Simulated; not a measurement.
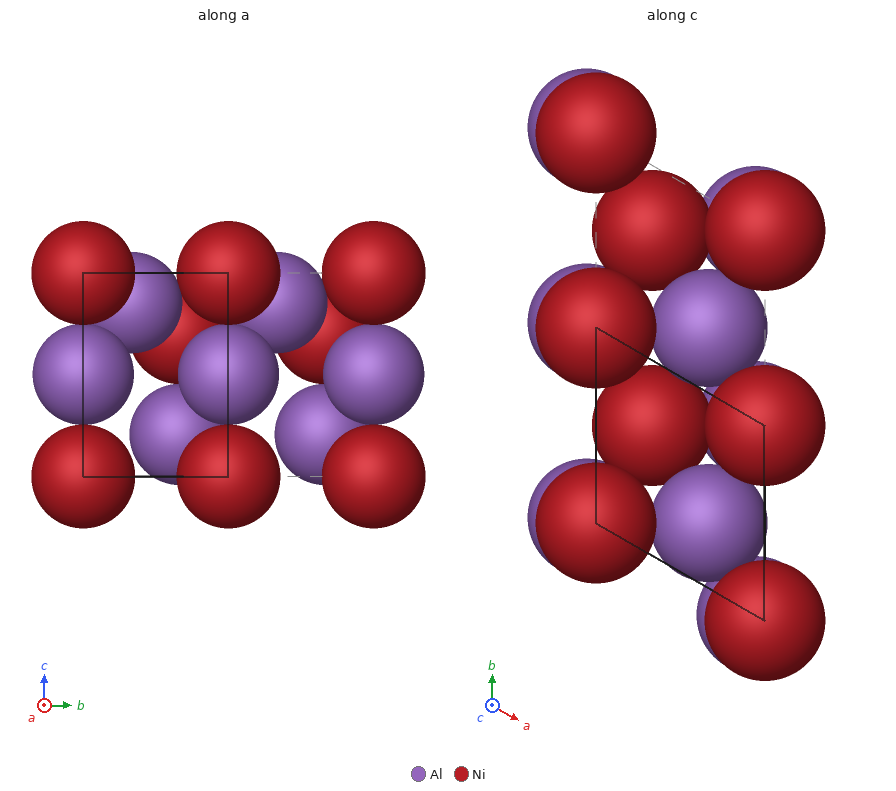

A space-filling rendering, viewed along the a axis and along the c axis. One unit cell is drawn solid; the view covers 1×2×1 cells.

Al₃Ni₂, a = 4.00 Å, b = 4.00 Å, c = 4.86 Å, α = 90.00°, β = 90.00°, γ = 120.00°.

Calculation details: unnamed code, DFT PBEsol, scalar-relativistic, plane waves, PAW; plane-wave cutoff 420 eV, a 12×12×10 sampling of the Brillouin zone, Gaussian smearing of 0.15 eV, no spin polarisation (a spin-restricted run, not always the ground state).

Classify it as metallic or gapped, with the value.

No gap: in this calculation bands cross the Fermi level.

What is the computed pressure?

The computed pressure is 1.0 GPa (compressed: it would expand). The stress isn't hydrostatic: its largest component is 2.2 GPa in size.

Provenance: a structure listed in the Materials Project. The cell was then strained or its atoms displaced on purpose. It went into a calculation with the program.

At this level of theory the run's own cell isn't at rest (forces up to 1.5 eV/Å), so its distances can differ from those at equilibrium, the more so the softer the solid.

The PBEsol single point behind this (5 atoms in its input) took 50 s (wall time) on 2 threads of Intel Xeon Platinum 8375C (Ice Lake), with a peak memory of 1.2 GiB. Command: `dft run input.yaml --threads 2 --pin off --max-ram 5120MiB --backend cpu --events-out ev --progress --plain --runs-dir out`. The host was shared with other jobs. The program was a development build.
